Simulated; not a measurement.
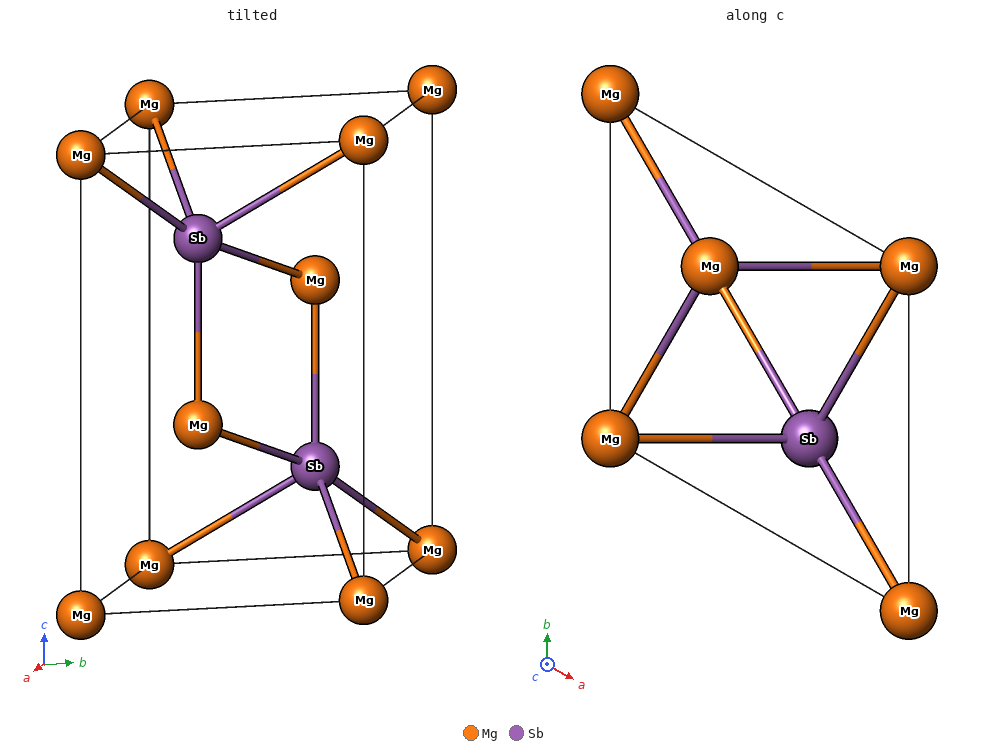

Ball-and-stick representation of a periodic structure, projected slightly off an axis and along the c axis. The lines enclose the conventional unit cell; boundary atoms appear with their images. Cell: a = 4.57 Å, b = 4.57 Å, c = 7.24 Å, α = 90.00°, β = 90.00°, γ = 120.00°.

The structure was taken from a structure as deposited in the Crystallography Open Database. Earlier steps of the study may have refined or changed the cell and positions. It went into a calculation with the program.

What is this?

Answer. Chemical formula Mg3Sb2. Its lattice is primitive hexagonal, its space group P-3m1 (No. 164). Counting shared atoms by their share gives 3 Mg, 2 Sb, or 5 atoms. Sb bonds to seven Mg at about 2.8 to 3.1 Å. Mg takes two kinds of site: 2d with four Sb in a tetrahedral arrangement at about 2.8 to 2.9 Å; 1a with six Sb in an octahedral arrangement at about 3.1 Å. The bonds build a three-dimensional framework.

The numbers come from DFT r2SCAN, scalar-relativistic, plane waves, PAW, using a basis cut at 500 eV, k-point mesh 6×6×4, Gaussian smearing of 0.02 eV, no spin polarisation.

Does it come out as a metal, or with a gap?

Answer. A semiconductor at this level, with a gap of 0.60 eV, indirect.

What are the atomic charges by Bader's partition?

Answer. Mg +1.56 to +1.61 e; Sb -2.36 e.

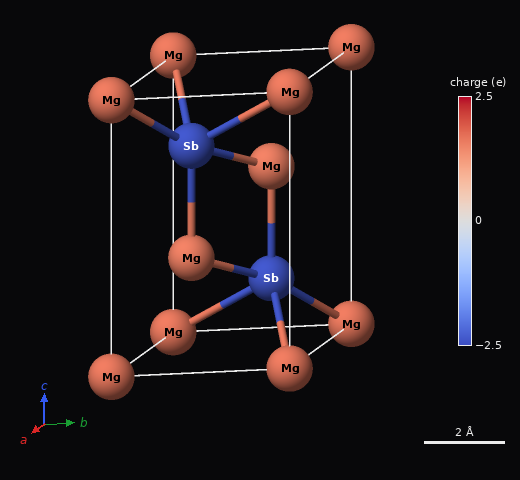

The atoms coloured by those charges. The run's cell of 5 atoms is drawn.

Can this geometry be taken as optimised?

Answer. Yes. All forces vanish to within 0.01 eV/Å. The pressure is 0.0 GPa, close to zero.

A run of the r2SCAN single point behind this (5 atoms in its input) needed 39 s of wall time on 2 threads of Arm Neoverse V2, with a peak memory of 0.88 GiB. The command was `dft run input.yaml --threads 2 --pin off --max-ram 5120MiB --backend cpu --events-out ev --progress --plain --runs-dir out`. The host was shared with other jobs. The program was a development build.
